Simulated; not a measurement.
# ZrS2: the cost of one run

Computed with an electronic-structure code, driven from Python. Level of theory: DFT LDA, plane waves, PAW.

## Step 1: The system

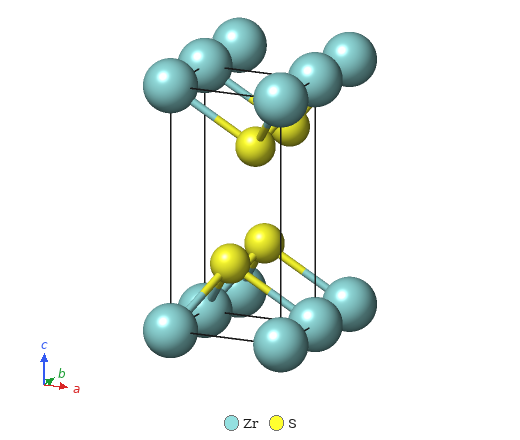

The starting structure, viewed slightly off an axis; zirconium light teal, sulfur yellow. 1×2×1 cells are drawn. Atoms on cell faces are repeated.

The script holds or builds the structure itself.

## Step 2: The script

File zrs2_bands.py:

```python
import warnings

import dft as az
import matplotlib.pyplot as plt
import numpy as np

warnings.simplefilter("ignore", az.DeckWarning)

lattice = az.Lattice.of(
    [3.691383, 0.0, 0.0],
    [-1.845691, 3.196831, 0.0],
    [0.0, 0.0, 6.041077],
)
sites = [
    ("Zr", [0.0, 0.0, 0.0]),
    ("S", [2 / 3, 1 / 3, 0.76209]),
    ("S", [1 / 3, 2 / 3, 0.23791]),
]
zrs2 = az.Crystal(lattice=lattice)
for symbol, position in sites:
    zrs2 = zrs2.atom(symbol, position)

path = [
    ("G", (0.0, 0.0, 0.0)),
    ("M", (0.5, 0.0, 0.0)),
    ("K", (0.33333, 0.33333, 0.0)),
    ("G", (0.0, 0.0, 0.0)),
    ("A", (0.0, 0.0, 0.5)),
    ("L", (0.5, 0.0, 0.5)),
    ("H", (0.33333, 0.33333, 0.5)),
    ("A", (0.0, 0.0, 0.5)),
]
base = (
    zrs2.calculation()
    .functional(az.Functional.LDA)
    .basis(470)
    .kpoints(12, 12, 4)
    .occupations("Fixed")
    .band_structure([point for _, point in path], intervals=6)
    .scf(extra_bands=8)
)
outcome = base.run(threads=1, pin="off")
data = outcome.report

print("%-22s %14.5f eV" % ("F = E - TS", data["free_energy_ev"]))
print("%-22s %14.5f eV" % ("E", data["internal_energy_ev"]))
print("%-22s %14.5f eV" % ("Harris-Foulkes", data["harris_foulkes_ev"]))
print("%-22s %14.5f eV" % ("Fermi level", data["fermi_energy_ev"]))

bands = outcome.band_structure()
fermi = bands.fermi_energy_ev
print(f"zero of the bands: {fermi:.3f} eV, the Fermi level found on the SCF mesh")
reciprocal = 2 * np.pi * np.linalg.inv(outcome.lattice.cell_ang).T
steps = np.linalg.norm(np.diff(bands.kpoints_frac @ reciprocal, axis=0), axis=1)
distance = np.concatenate([[0], np.cumsum(steps)])
fig, ax = plt.subplots(figsize=(5, 4))
for channel, colour in zip(bands.channels, ("C0", "C3")):
    ax.plot(distance, channel.eigenvalues_ev - fermi, colour, lw=1)
ax.set_xticks(distance[::6], [label for label, _ in path])
ax.set(ylim=(-6, 6), ylabel="E - E_F (eV)", xlim=(0, distance[-1]))
ax.grid(axis="x")
fig.savefig("bands.png", dpi=100)
first = bands.channels[0].eigenvalues_ev - fermi
near = np.argsort(np.abs(first.mean(axis=0)))[:4]
for band in sorted(near):
    print(f"band {band + 1}: {first[:, band].min():.3f} to {first[:, band].max():.3f} eV")
```

## Step 3: Launch

Started as:

```console
$ python zrs2_bands.py
```

Q: Estimate wall time and peak memory on 1 thread of Arm Neoverse V1, shared host.

About 9.7 s, with a peak of 0.47 GiB.
